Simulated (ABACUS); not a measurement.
# HfO$_{2}$: 7 runs along one coordinate

System: HfO$_{2}$ (Fm-3m, 3 atoms in the cell).
Method: Kohn-Sham DFT of a periodic cell, PBE, PseudoDojo NC SR 0.4.1 PBE standard, no spin polarisation (ABACUS 3.10.1).

The 7 runs differ only in the geometry, by an even scaling of the cell at fixed fractional positions. The structure derives from an entry of the Crystallography Open Database.

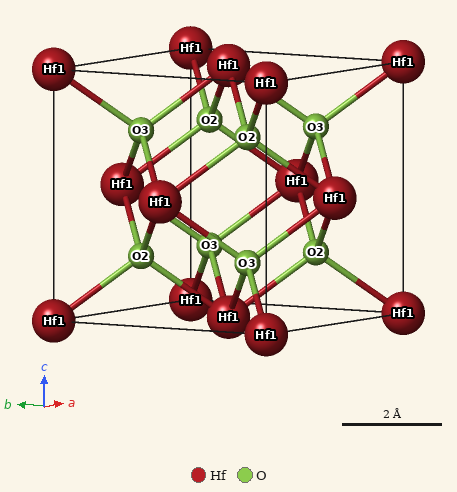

Figure 1. The structure of run 4 (ball-and-stick view of the cell 4 times as large as that of the calculation, set on its symmetry axes, seen at an oblique angle; atoms are numbered from 1 in the order of the input).

### Input of run 4
```
INPUT_PARAMETERS
suffix              HfO2
calculation         scf
basis_type          lcao
pseudo_dir          ./
orbital_dir         ./
symmetry            1
dft_functional      pbe
ecutwfc             100
pseudo_rcut         10
nspin               1
nbands              16
ks_solver           genelpa
smearing_method     fd
smearing_sigma      0.00367493
scf_thr             1e-07
scf_nmax            100
mixing_type         broyden
mixing_beta         0.7
cal_force           1
cal_stress          1
out_mul             1
out_chg             1
out_pot             2
out_elf             1
```

### File STRU of run 4
```
ATOMIC_SPECIES
Hf 178.4900 Hf.upf
O 15.9990 O.upf

NUMERICAL_ORBITAL
Hf_confined-atom_8au_3s2p2d1f.orb
O_confined-atom_6au_2s2p1d.orb

LATTICE_CONSTANT
1.8897261246

LATTICE_VECTORS
0.0000000000 2.5575000000 2.5575000000
2.5575000000 0.0000000000 2.5575000000
2.5575000000 2.5575000000 0.0000000000

ATOMIC_POSITIONS
Direct

Hf
0.0
1
0.0000000000 0.0000000000 0.0000000000 1 1 1

O
0.0
2
0.7500000000 0.7500000000 0.7500000000 1 1 1
0.2500000000 0.2500000000 0.2500000000 1 1 1
```

### File KPT of run 4
```
K_POINTS
0
Gamma
9 9 9 0 0 0
```

Command:
```bash
OMP_NUM_THREADS=1 mpirun -np 4 abacus > log
```

Lattice vectors (Å) and fractional positions of run 4:
```
   0.000000    2.557500    2.557500
   2.557500    0.000000    2.557500
   2.557500    2.557500    0.000000
Hf  0.000000  0.000000  0.000000
O   0.750000  0.750000  0.750000
O   0.250000  0.250000  0.250000
```

Run 3 differs from it as follows:
```diff
-out_chg             1
-out_pot             2
-out_elf             1
-0.0000000000 2.5575000000 2.5575000000
-2.5575000000 0.0000000000 2.5575000000
-2.5575000000 2.5575000000 0.0000000000
+0.0000000000 2.5403350533 2.5403350533
+2.5403350533 0.0000000000 2.5403350533
+2.5403350533 2.5403350533 0.0000000000
```

### Results, with one run withheld

| run | volume per atom (Å³) | free energy per atom, from the lowest run given (meV) | pressure (GPa) | gap on the mesh (eV) |
| --- | --- | --- | --- | --- |
| 1 | 10.483 | 18.71 | 13.13 | 4.02 |
| 2 | 10.706 | 4.75 | 7.06 | 3.96 |
| 3 | 10.929 | ? | ? | ? |
| 4 | 11.152 | 0.00 | −3.29 | 3.84 |
| 5 | 11.375 | 7.71 | −7.70 | 3.78 |
| 6 | 11.598 | 21.24 | −11.67 | 3.72 |
| 7 | 11.821 | 40.03 | −15.24 | 3.67 |

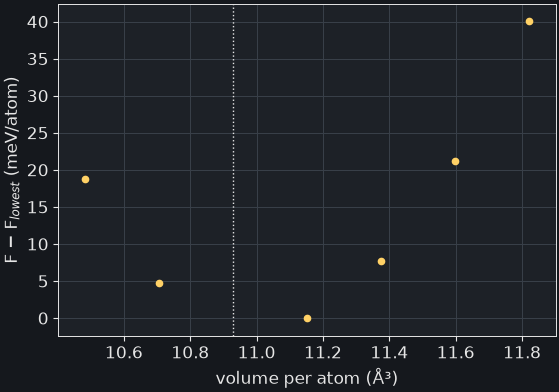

Figure 2. Free energy per atom of the runs given; the dotted line marks run 3.

What should run 3 give?

A cubic polynomial in V^(−2/3) (the Birch–Murnaghan form), fitted to the 6 runs given, misses them by under 0.01 meV per atom. With x = V^(−2/3) − 0.20009 Å⁻², it reads F = 0.45914 − 1944.5 x + 4.6412e+05 x² + 2.1039e+05 x³ (meV per atom). At run 3 it gives −1.22 meV per atom, and the run itself gives −1.22. The slope of the fit gives a pressure −dF/dV of 1.61 GPa there, and the run prints 1.61 GPa. The fit has its minimum at 11.000 Å³ per atom, where V d²F/dV² gives 246 GPa: the bulk modulus at this level, since symmetry fixes the shape and the positions. The gap on the mesh goes, without turning, from 4.02 eV in run 1 to 3.67 eV in run 7; run 3 has 3.90 eV. These are gaps of this functional on this mesh, which can miss the band edges; they aren't the measured gap.

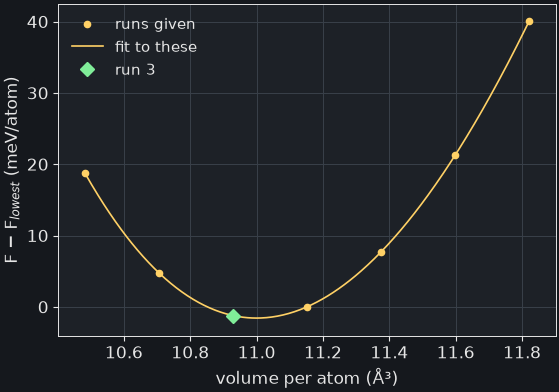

Figure 3. The fit and the withheld run.

### Some lines of the output (run 3)
```
[...]
 E_Fermi        1.1059638570         15.0474102375
 E_Fermi        1.0152523699         13.8132171382
 E_Fermi        0.9981849434         13.5810028882
 E_Fermi        1.0047349655         13.6701205112
 E_Fermi        1.0072126445         13.7038310628
 E_Fermi        1.0074216050         13.7066741164
 E_Fermi        1.0074587831         13.7071799508
 E_Fermi        1.0074484594         13.7070394890
 E_KS(sigma->0) -179.3892996369      -2440.7166352914
 E_Fermi        1.0074485837         13.7070411798
 final etot is -2440.7166353 eV
 EFERMI = 13.70704118 eV
 TOTAL-PRESSURE: 16.100607 KBAR
 !FINAL_ETOT_IS -2440.7166352914236995 eV
```

Notes: Points of doubt noted for this run: home made orbitals. Spin–orbit coupling is left out, which matters for Hf.

Wall-clock times with 3 atoms in the input: PBE equation of state (6 runs), 8.5 to 9.6 s each; PBE single point, 10 s. They ran on 4 MPI ranks of AMD EPYC 7B13 (Zen 3). Each time covers all that its run computed. The hosts were shared with other jobs, which can slow a run.
